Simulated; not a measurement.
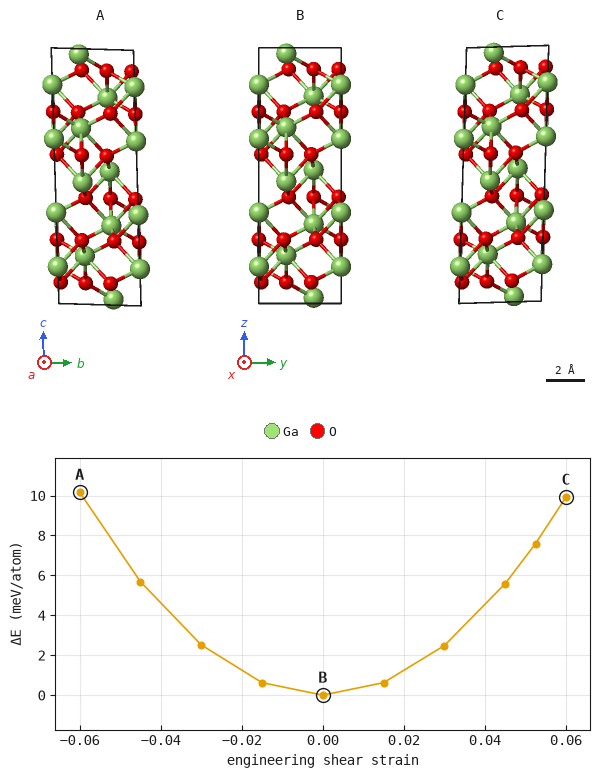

Energy scan for a crystal of Ga₂O₃ (R-3c), in which the cell is strained in shear in the yz plane, with the atoms kept at their fractional coordinates. x, y and z are the Cartesian axes of the input. The lettered frames are marked on the plot. Style: ball-and-stick. Shown: the conventional cell (3 times the calculation's cell), repeated 1 × 1 × 1 with one cell outlined, along the a axis. Lengths and directions refer to the drawn axes.

All numbers below come from DFT PBE, scalar-relativistic, plane waves, PAW. Settings: plane-wave cutoff 420 eV; k-point mesh 6 × 6 × 6; occupations gaussian; smearing width 0.05 eV; no spin polarisation. Energies (free energies at the smearing named) are counted from the relaxed crystal.

> Read off the main features of the energy profile.

Of the computed points the lowest is at the strain 0.00, 0.0 meV/atom. The curvature at zero strain, (1/V) d²E/dε², is about 89 GPa; it is C₄₄ with clamped ions. The distortion takes the space group from R-3c to C2/c. At the strain −0.06 the cell of the drawing goes b 5.057 → 5.059 Å, c 13.623 → 13.629 Å, α 90.0° → 93.0°.

Run times: 10 of the runs behind this (PBE single point; inputs of 10 atoms) took 6.6 to 24 s of wall time each (median 22 s), on 2 threads of Arm Neoverse V2 or Intel Xeon at 2.5 GHz (Skylake/Cascade Lake). The hosts were shared with other jobs. The program was a development build.
